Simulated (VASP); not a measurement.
System: cubic perovskite-type ZrPbO₃, space group Pm-3m (No. 221), 5 atoms in the cell. The cell is scaled uniformly. Method: PBE, VASP PAW PBE potentials, release 64 (Zr_sv, Pb_d, O), no spin polarisation, no spin-orbit coupling, 4×4×4 k mesh, 520 eV cutoff (VASP 6.6.1).

At 1.6 GPa the direct gaps are 2.44 eV (X), 4.11 eV (Γ), 4.29 eV (M) and 5.61 eV (R).

> How does each gap move from −11.3 GPa to 11.3 GPa?

X rises by 0.10 eV, Γ rises by 0.28 eV, M rises by 0.59 eV and R rises by 0.95 eV. Straight lines through the points have slopes of +4 at X, +12 at Γ, +26 at M and +42 at R (meV per GPa). The points bend away from straight lines by up to 0.03 eV, so these are means over the range.

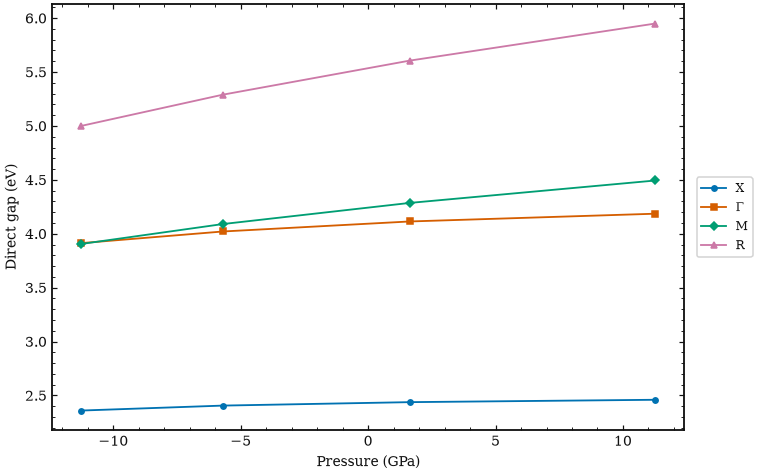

Direct gap at each named k point.

| pressure | X (eV) | Γ (eV) | M (eV) | R (eV) | volume (Å³/atom) |
| --- | --- | --- | --- | --- | --- |
| −11.3 GPa | 2.36 | 3.91 | 3.90 | 5.00 | 16.03 |
| −5.7 GPa | 2.41 | 4.02 | 4.09 | 5.29 | 15.28 |
| 1.6 GPa | 2.44 | 4.11 | 4.29 | 5.61 | 14.54 |
| 11.3 GPa | 2.46 | 4.19 | 4.49 | 5.95 | 13.79 |

The smallest gap over all k points computed is 2.07, 2.21, 2.35 and 2.46 eV in turn; it lies up to 0.29 eV under the lowest value plotted. Spin-orbit coupling is left out, which matters for Pb. ZrPbO3 is cubic only at high temperature; at room temperature it is distorted. The cell was derived from a database entry in an earlier step, so it needn't be the measured one.

Timing: 4 timed runs behind this (PBE single point; inputs of 5 atoms) took 16 to 45 s of wall time each, on one MPI rank of Intel Xeon Platinum 8259CL (Skylake/Cascade Lake). Launch command: `mpirun -np 1 vasp_std > vasp.out`. The hosts were shared with other jobs.
